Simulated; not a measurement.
# Run report: BaSn2, phonon calculation (part 1 of 2)

- system: BaSn2 (P-3m1, 3 atoms in the cell)
- method: DFT PBEsol, scalar-relativistic, plane waves, PAW, no spin polarisation

The structure derives from an entry of the Crystallography Open Database. It belongs to a series of runs on one base structure; here: electron-phonon coupling, resistivity and closed forms of Tc.

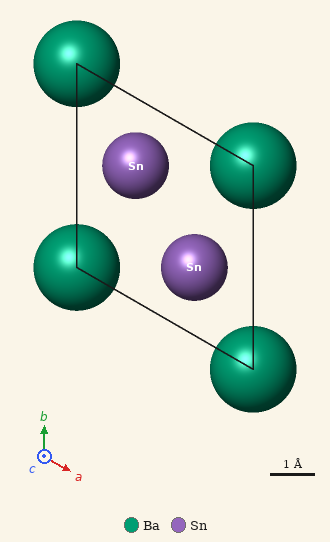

Figure 1. The structure (spheres-only view of the cell of the calculation, along the c axis). An atom can appear more than once, as a periodic image.

Input
```yaml
crystal:
  lattice:
    - [4.6822852741, 0.0, 0.0]
    - [-2.3411426371, 4.0549779951, 0.0]
    - [0.0, 0.0, 5.4211453903]
  atoms:
    - { symbol: Ba, position: [0.0, 0.0, 0.5] }
    - { symbol: Sn, position: [0.6666666667, 0.3333333333, 0.8956991682] }
    - { symbol: Sn, position: [0.3333333333, 0.6666666667, 0.1043008318] }
basis:
  ecutwfc: 420
  ecutrho_ratio: 4
kpoints:
  mp_grid: { grid: [8, 8, 6] }
hamiltonian:
  xc: pbesol
scf:
  occupations: { method: methfessel_paxton, width: 0.2 }
output: {}
phonons:
  supercell: [2, 2, 2]
  qpath:
    path:
      - [[0.0, 0.0, 0.0], [0.5, 0.0, 0.0], [0.33333333, 0.33333333, 0.0], [0.0, 0.0, 0.0], [0.0, 0.0, 0.5], [0.5, 0.0, 0.5], [0.33333333, 0.33333333, 0.5], [0.0, 0.0, 0.5]]
      - [[0.5, 0.0, 0.5], [0.5, 0.0, 0.0]]
      - [[0.33333333, 0.33333333, 0.5], [0.33333333, 0.33333333, 0.0]]
    npoints: 6
  electrical_resistivity: { mesh: [16, 16, 12], temperatures: [50, 100, 200, 300, 500] }
  superconductivity: { mesh: [16, 16, 12], eliashberg_equations: false }
```

Command:
```bash
dft run input.yaml --threads 8 --pin off --max-ram 15360MiB --backend cpu --events-out ev --progress --plain --runs-dir out
```

Log
```
Warning: phonons: the dynamical matrix that this run interpolates holds no multipole term above the dipole-dipole one, and a site of this crystal is no centre of inversion, so its interpolated transverse optical and acoustic branches and sound speeds can stay off near Gamma, and the density of states and the thermodynamics with them. What a run solves at a wave vector of phonons.qpoints, Gamma apart, where the deck admits one, is free of this, and under fd what a larger phonons.supercell samples
Engine: dft, aarch64-unknown-linux-gnu
Pseudopotentials: kind: paw
Pseudopotential: Ba, paw, valence charge 10, recommended cutoff 420 eV (normal), Ba.paw
Pseudopotential: Sn, paw, valence charge 14, recommended cutoff 420 eV (normal), Sn.paw
Functional definition: PBEsol
  exchange = pbesol_x
  correlation = pbesol_c
Crystal: 24 atoms, lattice volume = 823.431 Å³
Basis set: ecut = 420 eV, 16129 PW (Γ), exchange–correlation on 128×128×150 points (8 copies of the dense FFT grid, shifted against one another)
Bands: 184, of which v1, the nominal top of the filled ones, is band 152 counted from 1 (151 counted from 0)
Symmetry: 96 space group operations
k-points: 9 of 48
Non-local potential: Ba, projectors of the file, l = 0: 3, l = 1: 2, l = 2: 2, l = 3: 2
Non-local potential: Sn, projectors of the file, l = 0: 2, l = 1: 2, l = 2: 2, l = 3: 2
PAW form: soft (Blöchl's): semilocal exchange-correlation on the pseudo side does not see the compensation charge
PAW frozen core: Ba, regenerated for the run's functional, and the local potential with it (the file was generated under x = pbe(κ = 0.804, μ = 0.2195149727645171), c = pbe(β = 0.06672455060314922))
PAW frozen core: Sn, regenerated for the run's functional, and the local potential with it (the file was generated under x = pbe(κ = 0.804, μ = 0.2195149727645171), c = pbe(β = 0.06672455060314922))
PAW one-centre angular grid: Ba, 194 points (default); XC on 64 Gauss nodes
PAW one-centre angular grid: Sn, 590 points (default); XC on 64 Gauss nodes
Initial density: handed on by an earlier stage of this run
Initial wavefunctions: those handed on with the density
Functional: x = pbesol(κ = 0.804, μ = 0.12345679012345678), c = pbesol(β = 0.046)
SCF iter   1: F=—  HF=-142112.542614 eV  |F-HF|=—  |Δ(HF+E_count)|=         —  Δρ=6.37e-8  dr2=3.66e-11  ethr=1.00e-12  ⟨swp⟩=3.0  Hψ=4187  notcnv=0
preconditioner: auto → Resta (q_TF=auto, 2.311 Å⁻¹)  ε∞=2.6  [insulator: Δε(μ)=0.158 eV  Ē_g=17.114 eV  σ=0.200 eV  W_gap=0.61  n_scr=156 (ndim 8)  ℏωp=22.0 eV  f_vac=0.000  D(μ)=2.64/eV (n_scr^D=2)  ε∞_Penn≈2.6]
SCF iter   2: F=-142112.542614 eV  HF=-142112.542614 eV  |F-HF|=1.16e-10  |Δ(HF+E_count)|=  2.91e-11  S|Δr|=    0.00e0  Δρ=3.46e-8  dr2=1.14e-11  ethr=1.00e-12  ⟨swp⟩=4.0  Hψ=4690  notcnv=0
SCF 1 converged in 2 iterations: F = -142112.542614 eV  dr2 = 1.14e-11
  greatest PAW one-centre occupation: 0.991 electrons in one spin orbital (limit 2), on the Sn atom at site 23 (counted from 0), in its partial waves of l = 2
Crystal: 3 atoms, lattice volume = 102.929 Å³
Basis set: ecut = 420 eV, 1993 PW (Γ), exchange–correlation on 64×64×80 points (8 copies of the dense FFT grid, shifted against one another)
Bands: 23, of which v1, the nominal top of the filled ones, is band 19 counted from 1 (18 counted from 0)
Symmetry: 12 space group operations
k-points: 50 of 384
Initial density: read from a saved state, or passed on in memory by an earlier SCF of this step, an earlier step, the calling program or the single point that the run made first
Initial wavefunctions: pseudopotential atomic-orbital guess
iter 1 solved again at ethr=4.61e-7 eV; its pass at ethr=3.10e-3 eV (dr2=1.75e-4 eV) is discarded
SCF iter   1: F=—  HF=-17764.067828 eV  |F-HF|=—  |Δ(HF+E_count)|=         —  Δρ=2.01e-6  dr2=3.86e-9  ethr=4.61e-7  ⟨swp⟩=3.4  Hψ=9012  notcnv=0
eigensolver tolerance schedule: the retry pair's looser diagonalisation over-reported the residual by 45358.04 of it (diagonalisation noise at an unbounded share of the residual, at the tolerance the schedule requests for it); recorded, not acted on — ethr = c·dr2/N_el stays at c = 1.0e-1
preconditioner: auto → Resta (q_TF=auto, 2.311 Å⁻¹)  ε∞=2.6  [insulator: Δε(μ)=0.158 eV  Ē_g=17.140 eV  σ=0.200 eV  W_gap=0.61  n_scr=20 (ndim 8)  ℏωp=22.0 eV  f_vac=0.000  D(μ)=0.33/eV (n_scr^D=0)  ε∞_Penn≈2.6]
SCF iter   2: F=—  HF=-17764.067827 eV  |F-HF|=—  |Δ(HF+E_count)|=   8.94e-7  S|Δr|=    0.00e0  Δρ=1.50e-6  dr2=2.24e-9  ethr=1.02e-11  ⟨swp⟩=6.9  Hψ=5867  notcnv=0
SCF iter   3: F=-17764.067827 eV  HF=-17764.067827 eV  |F-HF|=8.44e-10  |Δ(HF+E_count)|=  9.79e-10  S|Δr|=    0.00e0  Δρ=8.39e-7  dr2=6.80e-10  ethr=5.91e-12  ⟨swp⟩=1.0  Hψ=3436  notcnv=0
SCF 2 converged in 3 iterations: F = -17764.067827 eV  dr2 = 6.80e-10
  greatest PAW one-centre occupation: 0.991 electrons in one spin orbital (limit 2), on the Sn atom at site 2 (counted from 0), in its partial waves of l = 2
phonons: the bands overlap, so this run is a metal and interpolates without the dipole-dipole term. If the crystal is really an insulator or semiconductor, its LO-TO splitting is missing
Symmetry: 2 space group operations
k-points: 17 of 48 (time reversal used)
iter 1 solved again at ethr=2.33e-9 eV; its pass at ethr=3.10e-3 eV (dr2=7.09e-6 eV) is discarded
SCF iter   1: F=—  HF=-142112.542602 eV  |F-HF|=—  |Δ(HF+E_count)|=         —  Δρ=2.58e-5  dr2=4.44e-6  ethr=2.33e-9  ⟨swp⟩=3.0  Hψ=13670  notcnv=0  defer=19
preconditioner: auto → Resta (q_TF=auto, 2.311 Å⁻¹)  ε∞=2.6  [insulator: Δε(μ)=0.158 eV  Ē_g=17.115 eV  σ=0.200 eV  W_gap=0.61  n_scr=156 (ndim 8)  ℏωp=22.0 eV  f_vac=0.000  D(μ)=2.64/eV (n_scr^D=2)  ε∞_Penn≈2.6]
SCF iter   2: F=—  HF=-142112.542601 eV  |F-HF|=—  |Δ(HF+E_count)|=   1.47e-6  S|Δr|=    0.00e0  Δρ=1.35e-5  dr2=9.87e-7  ethr=1.46e-9  ⟨swp⟩=2.1  Hψ=4874  notcnv=0  defer=19
SCF iter   3: F=—  HF=-142112.542601 eV  |F-HF|=—  |Δ(HF+E_count)|=   1.52e-7  S|Δr|=    0.00e0  Δρ=3.55e-6  dr2=8.76e-7  ethr=3.25e-10  ⟨swp⟩=2.1  Hψ=3614  notcnv=0  defer=19
SCF iter   4: F=—  HF=-142112.542601 eV  |F-HF|=—  |Δ(HF+E_count)|=   8.30e-8  S|Δr|=    0.00e0  Δρ=1.52e-6  dr2=1.14e-7  ethr=2.88e-10  ⟨swp⟩=2.0  Hψ=3254  notcnv=0  defer=19
SCF iter   5: F=—  HF=-142112.542601 eV  |F-HF|=—  |Δ(HF+E_count)|=   1.04e-8  S|Δr|=    0.00e0  Δρ=5.02e-7  dr2=3.62e-9  ethr=3.75e-11  ⟨swp⟩=2.0  Hψ=3218  notcnv=0  defer=19
SCF iter   6: F=—  HF=-142112.542601 eV  |F-HF|=—  |Δ(HF+E_count)|=  1.16e-10  S|Δr|=    0.00e0  Δρ=1.76e-7  dr2=4.04e-10  ethr=1.19e-12  ⟨swp⟩=2.0  Hψ=3467  notcnv=0  defer=19
SCF iter   7: F=—  HF=-142112.542601 eV  |F-HF|=—  |Δ(HF+E_count)|=  5.82e-11  S|Δr|=    0.00e0  Δρ=5.07e-8  dr2=4.39e-11  ethr=1.00e-12  ⟨swp⟩=1.2  Hψ=2799  notcnv=0  defer=19
SCF iter   8: F=-142112.542601 eV  HF=-142112.542601 eV  |F-HF|=2.91e-11  |Δ(HF+E_count)|=  2.91e-11  S|Δr|=    0.00e0  Δρ=2.00e-8  dr2=6.09e-12  ethr=1.00e-12  ⟨swp⟩=6.1  Hψ=14729  notcnv=0
SCF 3 converged in 8 iterations: F = -142112.542601 eV  dr2 = 6.09e-12
iter 1 solved again at ethr=1.00e-12 eV; its pass at ethr=3.10e-3 eV (dr2=1.92e-9 eV) is discarded
SCF iter   1: F=—  HF=-142112.542593 eV  |F-HF|=—  |Δ(HF+E_count)|=         —  Δρ=2.74e-7  dr2=2.39e-10  ethr=1.00e-12  ⟨swp⟩=3.2  Hψ=12764  notcnv=0
SCF iter   2: F=—  HF=-142112.542593 eV  |F-HF|=—  |Δ(HF+E_count)|=   4.72e-7  S|Δr|=    0.00e0  Δρ=1.44e-7  dr2=6.25e-11  ethr=1.00e-12  ⟨swp⟩=2.0  Hψ=5388  notcnv=0
SCF iter   3: F=—  HF=-142112.542593 eV  |F-HF|=—  |Δ(HF+E_count)|=  2.91e-11  S|Δr|=    0.00e0  Δρ=3.82e-8  dr2=2.21e-11  ethr=1.00e-12  ⟨swp⟩=1.0  Hψ=2796  notcnv=0
SCF iter   4: F=—  HF=-142112.542593 eV  |F-HF|=—  |Δ(HF+E_count)|=    0.00e0  S|Δr|=    0.00e0  Δρ=1.59e-8  dr2=2.47e-11  ethr=1.00e-12  ⟨swp⟩=1.0  Hψ=2796  notcnv=0
SCF iter   5: F=-142112.542593 eV  HF=-142112.542593 eV  |F-HF|=0.00e0  |Δ(HF+E_count)|=  2.91e-11  S|Δr|=    0.00e0  Δρ=7.82e-9  dr2=4.65e-13  ethr=1.00e-12  ⟨swp⟩=5.2  Hψ=12162  notcnv=0
SCF 4 converged in 5 iterations: F = -142112.542593 eV  dr2 = 4.65e-13
  greatest PAW one-centre occupation: 0.991 electrons in one spin orbital (limit 2), on the Sn atom at site 10 (counted from 0), in its partial waves of l = 2
iter 1 solved again at ethr=3.71e-9 eV; its pass at ethr=3.10e-3 eV (dr2=1.13e-5 eV) is discarded
SCF iter   1: F=—  HF=-142112.542611 eV  |F-HF|=—  |Δ(HF+E_count)|=         —  Δρ=2.65e-5  dr2=3.05e-5  ethr=3.71e-9  ⟨swp⟩=3.0  Hψ=12427  notcnv=0  defer=19
eigensolver tolerance schedule calibrated: the retry pair's looser diagonalisation under-reported the residual by θ = 0.63 (0.11/decade); ethr = c·dr2/N_el runs at the constant in force after the calibration composes with the one it found (an armed cap, an earlier calibration), c = 8.8e-2
SCF iter   2: F=—  HF=-142112.542604 eV  |F-HF|=—  |Δ(HF+E_count)|=   7.23e-6  S|Δr|=    0.00e0  Δρ=1.08e-5  dr2=1.89e-6  ethr=3.71e-9  ⟨swp⟩=3.0  Hψ=6380  notcnv=0  defer=19
SCF iter   3: F=—  HF=-142112.542603 eV  |F-HF|=—  |Δ(HF+E_count)|=   4.94e-7  S|Δr|=    0.00e0  Δρ=4.81e-6  dr2=3.01e-7  ethr=5.48e-10  ⟨swp⟩=2.0  Hψ=3872  notcnv=0  defer=19
SCF iter   4: F=—  HF=-142112.542603 eV  |F-HF|=—  |Δ(HF+E_count)|=   6.80e-8  S|Δr|=    0.00e0  Δρ=1.27e-6  dr2=1.92e-8  ethr=8.71e-11  ⟨swp⟩=2.0  Hψ=3905  notcnv=0  defer=19
SCF iter   5: F=—  HF=-142112.542603 eV  |F-HF|=—  |Δ(HF+E_count)|=   1.34e-9  S|Δr|=    0.00e0  Δρ=3.60e-7  dr2=2.08e-9  ethr=5.56e-12  ⟨swp⟩=2.0  Hψ=3893  notcnv=0  defer=19
SCF iter   6: F=—  HF=-142112.542603 eV  |F-HF|=—  |Δ(HF+E_count)|=  1.75e-10  S|Δr|=    0.00e0  Δρ=1.45e-7  dr2=1.34e-9  ethr=1.00e-12  ⟨swp⟩=2.0  Hψ=3305  notcnv=0  defer=19
SCF iter   7: F=—  HF=-142112.542603 eV  |F-HF|=—  |Δ(HF+E_count)|=  2.91e-11  S|Δr|=    0.00e0  Δρ=7.82e-8  dr2=3.70e-10  ethr=1.00e-12  ⟨swp⟩=2.0  Hψ=3210  notcnv=0  defer=19
SCF iter   8: F=—  HF=-142112.542603 eV  |F-HF|=—  |Δ(HF+E_count)|=  2.91e-11  S|Δr|=    0.00e0  Δρ=2.99e-8  dr2=1.29e-11  ethr=1.00e-12  ⟨swp⟩=1.0  Hψ=2796  notcnv=0  defer=19
SCF iter   9: F=-142112.542603 eV  HF=-142112.542603 eV  |F-HF|=0.00e0  |Δ(HF+E_count)|=    0.00e0  S|Δr|=    0.00e0  Δρ=9.11e-9  dr2=1.72e-12  ethr=1.00e-12  ⟨swp⟩=6.1  Hψ=13284  notcnv=0
SCF 5 converged in 9 iterations: F = -142112.542603 eV  dr2 = 1.72e-12
  greatest PAW one-centre occupation: 0.991 electrons in one spin orbital (limit 2), on the Sn atom at site 22 (counted from 0), in its partial waves of l = 2
iter 1 solved again at ethr=1.00e-12 eV; its pass at ethr=3.10e-3 eV (dr2=4.69e-10 eV) is discarded
SCF iter   1: F=—  HF=-142112.542604 eV  |F-HF|=—  |Δ(HF+E_count)|=         —  Δρ=1.69e-7  dr2=2.33e-10  ethr=1.00e-12  ⟨swp⟩=3.0  Hψ=11999  notcnv=0
SCF iter   2: F=—  HF=-142112.542603 eV  |F-HF|=—  |Δ(HF+E_count)|=   5.05e-7  S|Δr|=    0.00e0  Δρ=9.03e-8  dr2=6.50e-11  ethr=1.00e-12  ⟨swp⟩=2.0  Hψ=5388  notcnv=0
SCF iter   3: F=—  HF=-142112.542603 eV  |F-HF|=—  |Δ(HF+E_count)|=    0.00e0  S|Δr|=    0.00e0  Δρ=4.26e-8  dr2=4.12e-11  ethr=1.00e-12  ⟨swp⟩=1.0  Hψ=2796  notcnv=0
SCF iter   4: F=—  HF=-142112.542603 eV  |F-HF|=—  |Δ(HF+E_count)|=    0.00e0  S|Δr|=    0.00e0  Δρ=1.61e-8  dr2=1.94e-11  ethr=1.00e-12  ⟨swp⟩=1.0  Hψ=2796  notcnv=0
SCF iter   5: F=-142112.542603 eV  HF=-142112.542603 eV  |F-HF|=0.00e0  |Δ(HF+E_count)|=  2.91e-11  S|Δr|=    0.00e0  Δρ=6.72e-9  dr2=9.15e-13  ethr=1.00e-12  ⟨swp⟩=5.2  Hψ=12134  notcnv=0
SCF 6 converged in 5 iterations: F = -142112.542603 eV  dr2 = 9.15e-13
  greatest PAW one-centre occupation: 0.991 electrons in one spin orbital (limit 2), on the Sn atom at site 5 (counted from 0), in its partial waves of l = 2
Initial density: superposition of atomic densities (neutral atoms: chi_scale 0, normalization atom), corrected by the library's trained network
SCF iter   1: F=—  HF=-17764.074570 eV  |F-HF|=—  |Δ(HF+E_count)|=         —  Δρ=2.82e-3  dr2=1.55e-2  ethr=1.77e-3  ⟨swp⟩=7.3  Hψ=5817  notcnv=0
preconditioner: auto → Resta (q_TF=auto, 2.311 Å⁻¹)  ε∞=2.7  [insulator: Δε(μ)=0.159 eV  Ē_g=17.067 eV  σ=0.200 eV  W_gap=0.60  n_scr=20 (ndim 8)  ℏωp=22.0 eV  f_vac=0.000  D(μ)=0.32/eV (n_scr^D=0)  ε∞_Penn≈2.7]
SCF iter   2: F=—  HF=-17764.068354 eV  |F-HF|=—  |Δ(HF+E_count)|=   6.22e-3  S|Δr|=    0.00e0  Δρ=1.37e-3  dr2=2.98e-3  ethr=4.08e-5  ⟨swp⟩=2.1  Hψ=1822  notcnv=0
SCF iter   3: F=—  HF=-17764.067834 eV  |F-HF|=—  |Δ(HF+E_count)|=   5.20e-4  S|Δr|=    0.00e0  Δρ=2.70e-4  dr2=8.42e-5  ethr=7.84e-6  ⟨swp⟩=3.0  Hψ=2013  notcnv=0
SCF iter   4: F=—  HF=-17764.067848 eV  |F-HF|=—  |Δ(HF+E_count)|=   1.46e-5  S|Δr|=    0.00e0  Δρ=1.82e-4  dr2=4.17e-5  ethr=2.21e-7  ⟨swp⟩=2.0  Hψ=2066  notcnv=0
SCF iter   5: F=—  HF=-17764.067827 eV  |F-HF|=—  |Δ(HF+E_count)|=   2.15e-5  S|Δr|=    0.00e0  Δρ=3.21e-5  dr2=1.51e-6  ethr=1.10e-7  ⟨swp⟩=2.0  Hψ=2051  notcnv=0
SCF iter   6: F=—  HF=-17764.067827 eV  |F-HF|=—  |Δ(HF+E_count)|=   1.40e-7  S|Δr|=    0.00e0  Δρ=5.30e-6  dr2=4.10e-8  ethr=3.97e-9  ⟨swp⟩=2.0  Hψ=2063  notcnv=0
SCF iter   7: F=—  HF=-17764.067827 eV  |F-HF|=—  |Δ(HF+E_count)|=  6.22e-10  S|Δr|=    0.00e0  Δρ=1.16e-6  dr2=1.44e-9  ethr=1.08e-10  ⟨swp⟩=2.0  Hψ=2095  notcnv=0
SCF iter   8: F=—  HF=-17764.067827 eV  |F-HF|=—  |Δ(HF+E_count)|=  1.60e-10  S|Δr|=    0.00e0  Δρ=4.15e-7  dr2=1.95e-10  ethr=3.79e-12  ⟨swp⟩=2.0  Hψ=2071  notcnv=0
SCF iter   9: F=-17764.067827 eV  HF=-17764.067827 eV  |F-HF|=0.00e0  |Δ(HF+E_count)|=  2.55e-11  S|Δr|=    0.00e0  Δρ=4.57e-8  dr2=2.07e-12  ethr=1.00e-12  ⟨swp⟩=3.0  Hψ=2716  notcnv=0
SCF 7 converged in 9 iterations: F = -17764.067827 eV  dr2 = 2.07e-12
NSCF: frozen V_eff on 50 k-points
NSCF: frozen V_eff on 50 k-points
NSCF: frozen V_eff on 65 k-points
NSCF: frozen V_eff on 315 k-points
SCF converged after 2 iterations
Stability not checked: this state was not tested for a lower state beside it, because cold or Methfessel-Paxton smearing, or corrected tetrahedra, fill the levels in a way that the test cannot read (fill_not_monotonic; see scf.lower_state_search)
Free energy (F): -142112.542614 eV
Harris-Foulkes:  -142112.542614 eV  (|F-HF|=1.16e-10)
Internal energy: -142112.547494 eV  (E = F + TS)
E sigma→0 (E₀):  -142112.543834 eV
Entropy (-TS):   0.004880 eV (0.203 meV/atom)
Fermi energy:    9.314686 eV
--- Per-component energies (eV) ---
  E_band       = -2026.231190
  E_kinetic    = 4357.349332
  E_local      = -20124.182106  (includes V_loc(G=0)·N_el)
  E_nonlocal   = -20.623308
  E_hartree    = 11194.904305
  E_xc         = -7406.354874
  E_vxc        = -2641.825914  (∫ρ·V_xc dr)
  E_paw        = -106174.001597  (= ΣΔE_a)
  E_vpaw       = -5986.757893  (= ΣTr[D̂ρ^β])
  E_aug_tail   = -0.000023  (compensation charges beyond the density's cutoff)
  E_ewald      = -23945.408125
  E_core_change = 5.768901  (= ΣΔE_core)
  E_smearing   = 0.004880  (= −TS)
  E_closure    = -0.000000  (closes the sum)
  Σ components = -142112.542614   (vs F -142112.542614, Δ=0.00e0)
--- Forces (eV/Å), atoms counted from 1 ---
  atom   1  Ba     0.00000000    -0.00000000     0.00000000
  atom   2  Sn    -0.00000000     0.00000000    -0.00276148
  atom   3  Sn     0.00000000    -0.00000000     0.00276148
  atom   4  Ba     0.00000000     0.00000000     0.00000000
  atom   5  Sn    -0.00000000     0.00000000    -0.00276148
  atom   6  Sn     0.00000000    -0.00000000     0.00276148
  atom   7  Ba     0.00000000     0.00000000    -0.00000000
  atom   8  Sn    -0.00000000     0.00000000    -0.00276148
  atom   9  Sn     0.00000000    -0.00000000     0.00276148
  atom  10  Ba     0.00000000     0.00000000    -0.00000000
  atom  11  Sn    -0.00000000    -0.00000000    -0.00276148
  atom  12  Sn     0.00000000     0.00000000     0.00276148
  atom  13  Ba    -0.00000000     0.00000000    -0.00000000
  atom  14  Sn     0.00000000     0.00000000    -0.00276148
  atom  15  Sn     0.00000000     0.00000000     0.00276148
  atom  16  Ba    -0.00000000    -0.00000000    -0.00000000
  atom  17  Sn    -0.00000000     0.00000000    -0.00276148
  atom  18  Sn     0.00000000    -0.00000000     0.00276148
  atom  19  Ba    -0.00000000     0.00000000    -0.00000000
  atom  20  Sn     0.00000000     0.00000000    -0.00276148
  atom  21  Sn    -0.00000000    -0.00000000     0.00276148
  atom  22  Ba    -0.00000000    -0.00000000     0.00000000
  atom  23  Sn    -0.00000000     0.00000000    -0.00276148
  atom  24  Sn     0.00000000     0.00000000     0.00276148
  max |Σ_I F_I| component: 1.39e-17 eV/Å
--- Band table (eV; the first three rows and the last of 9) ---
```

Time and hardware: the PBEsol phonon run behind this took 5.2 min (wall time) on 8 threads of Arm Neoverse V1, with a peak memory of 6.1 GiB. The host was shared, and the program was a development build.
